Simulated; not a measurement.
```
Ni O
1.0
     4.17180    0.00000    0.00000
     0.00000    4.17180    0.00000
     0.00000    0.00000    4.17180
Ni O
4 4
Cartesian
  0.0000 0.0000 0.0000
  2.0859 2.0859 0.0000
  2.0859 0.0000 2.0859
  0.0000 2.0859 2.0859
  2.0859 0.0000 0.0000
  0.0000 2.0859 0.0000
  0.0000 0.0000 2.0859
  2.0859 2.0859 2.0859
```

Space group Fm-3m; computed pressure about −7 GPa in this cell; spin-polarised.

These are results of an electronic-structure code, Kohn-Sham DFT of a periodic cell, PBEsol, built-in PAW, not measurements.

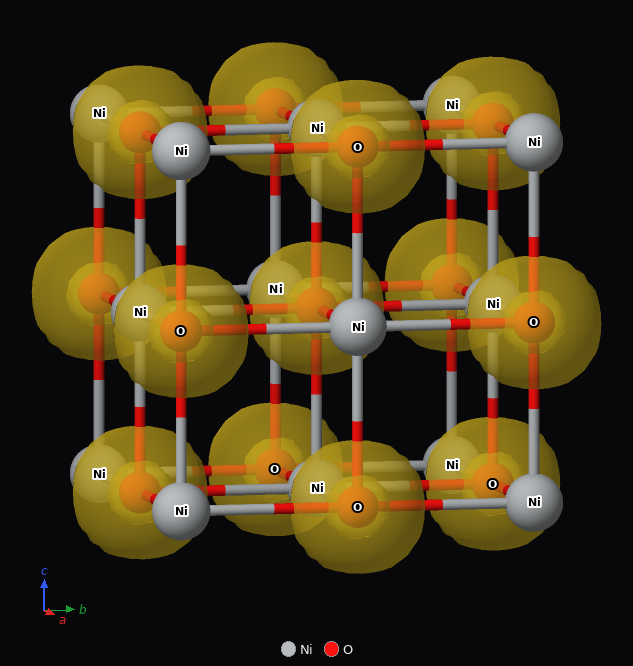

NiO. Isosurface of the electron localisation function at 0.7 (yellow), seen slightly off an axis. Core shells and regions of very low density are left out. Sticks mark near contacts.

What do the ELF domains correspond to?

Answer. The surface consists of four regions wrapped around O (the valence shell of each), counted in one cell of 8 atoms. Regions shared between cells count once.

Values along some short contacts:
Ni–O (2.09 Å): the ELF peaks at about 0.80 in the valence shell of O, 0.6 Å from its nucleus, and is about 0.15 at the midpoint (no localised pair shows between them).

Does the calculation give a band gap?

Answer. It has no gap at the Fermi level in this calculation; for some compounds with open d or f shells that is a failure of the functional, or of the magnetic order tried, and not a property.

Which magnetic arrangement did the calculation end in?

Answer. Parallel moments, as they must be, since the calculation's own cell holds one magnetic site; site moments Ni: +1.1 μB (×4) in one cell of 8 atoms, with smaller moments on O (up to +0.21 μB).

Timing: the run behind this (2 atoms in its input) took 5.3 s (wall time) on 2 threads of Intel Xeon Platinum 8259CL (Skylake/Cascade Lake), with a peak memory of 0.37 GiB. Launch command: `dft run input.yaml --threads 2 --pin off --max-ram 5632MiB --backend cpu --events-out ev --progress --plain --runs-dir out`. The host was shared with other jobs. The program was a development build.
